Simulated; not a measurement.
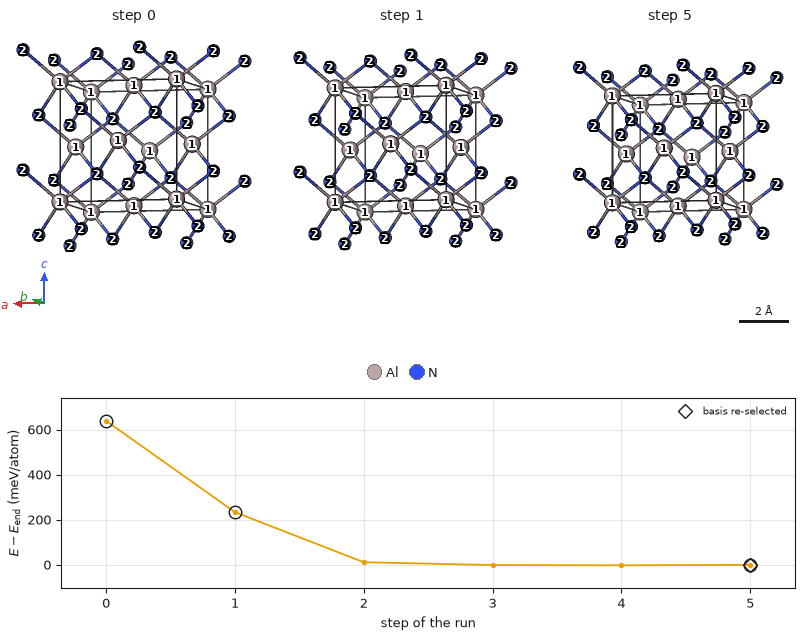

Frames of a relaxation of solid AlN (a generated structure, set up in F-43m) (coarse preliminary run), marked on the history of the run. The picture is a ball-and-stick view of the conventional cell (4 times the calculation's cell), seen from a free direction. Lengths and directions refer to the drawn axes.

Case: As → N on all its sites, cell and atoms relaxed.

Computed with DFT PBE, scalar-relativistic, plane waves, PAW. Settings: plane-wave cutoff 420 eV; k-point mesh 8 × 8 × 8; occupations gaussian; smearing width 0.1 eV; no spin polarisation; cell and atoms relaxed; force threshold 0.05 eV/Å; at most 60 steps.

Q: Describe the path.

A: Over 4 accepted moves (5 points after the start) the energy falls by 639 meV per atom. All forces vanish by symmetry, so only the cell relaxes. The pressure goes from −33.26 to −0.42 GPa. At 1 point the geometry stayed and the basis and grid were re-selected for the new cell (energy shift of 2.4 meV per atom at most each time). The atoms keep their places relative to the cell (all moves are under 0.005 Å). The volume changes by −29.7 %, with a = b = c 4.956 → 4.406 Å (−11.1 %). Near-neighbour distances that change, for instance: Al1–N2 2.146 → 1.908 Å. The space group stays F-43m (No. 216). Energy changes below include the shifts from bases selected anew. From step 0 to 1: volume −13.9 %, energy −405 meV per atom. From step 1 to 5: volume −18.3 %, energy −234 meV per atom.

```tsv
step	E − E(0), meV/atom	pressure, GPa	volume, Å³/atom	note
0	0.00	-33.26	15.216	
1	-404.93	-25.95	13.097	
2	-627.18	-7.89	11.185	
3	-639.64	3.31	10.515	
4	-640.98	-0.04	10.695	
5	-638.61	-0.42	10.695	same geometry, new basis
```

Cost: a run of the PBE cell relaxation behind this (2 atoms in its input) needed 6.1 s of wall time on one thread of Arm Neoverse V1, with a peak memory of 0.27 GiB. Command: `dft run input.yaml --threads 1 --pin off --max-ram 2560MiB --backend cpu --events-out ev --progress --plain --runs-dir out`. The host was shared, and the program was a development build.
